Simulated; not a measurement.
Consider LiAg.

Input file:

```
crystal:
  lattice:
    - [3.1793668973, 0.0, 0.0]
    - [0.0, 3.1793668973, 0.0]
    - [0.0, 0.0, 3.1793668973]
  atoms:
    - { symbol: Li, position: [0.0, 0.0, 0.0] }
    - { symbol: Ag, position: [0.5, 0.5, 0.5] }
basis:
  ecutwfc: 420
kpoints:
  mp_grid: { grid: [14, 14, 14] }
  band_path:
    path:
      - [[0.0, 0.0, 0.0], [0.0, 0.5, 0.0], [0.5, 0.5, 0.0], [0.0, 0.0, 0.0], [0.5, 0.5, 0.5], [0.0, 0.5, 0.0]]
      - [[0.5, 0.5, 0.5], [0.5, 0.5, 0.0]]
    npoints: 14
hamiltonian:
  xc: pbe
scf:
  occupations: { method: gaussian, width: 0.1 }
  n_extra_bands: 6
output:
  forces: true
  stress: true
  eigenvalues: true
  populations: true
  dos: { projected: true, de: 0.02, nscf_kmesh: { grid: [21, 21, 21] } }
  bader: true
  write_density: true
  write_potential: true
  elf: true
  volumetric_format: npy
```

Command:

```sh
dft run input.yaml --threads 1 --pin off --max-ram 2560MiB --backend cpu --events-out ev --progress --plain --runs-dir out
```

Below, planes, directions and counts refer to the conventional cell (a = 3.18 Å, b = 3.18 Å, c = 3.18 Å, α = 90.00°, β = 90.00°, γ = 90.00°).

Space group Pm-3m.

All numbers below come from an electronic-structure code, DFT PBE, scalar-relativistic, plane waves, PAW.

### What will maps of the valence pseudo-density and electron localisation function show?

Li–Ag (2.75 Å): ρ is about 0.17 e/Å³ halfway; the ELF is about 0.25 at the midpoint: no localised pair shows between them.
Bader's partition of the density gives Li +0.84 and Ag −0.84 e.

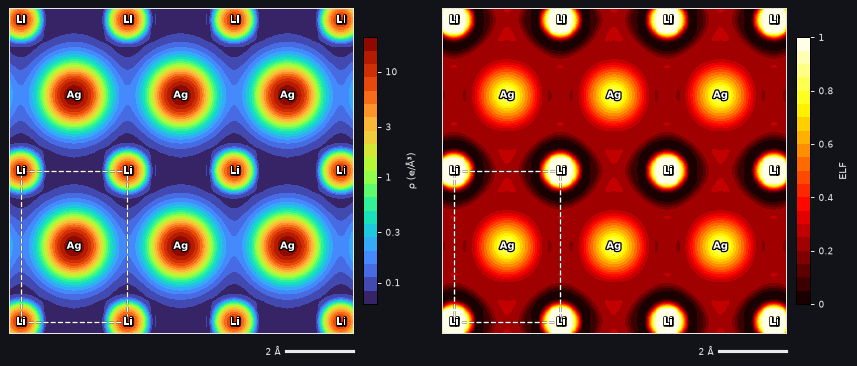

Computed valence pseudo-density and electron localisation function on the (101) plane of the conventional cell, in this order. 

In a PAW calculation such maps are meaningful between the atoms, not at the nuclei.

Timing: a run of the PBE single point behind this (2 atoms in its input) took 27 s (wall time) on one thread of Arm Neoverse N1, with a peak memory of 0.39 GiB. The host was shared, and the program was a development build.
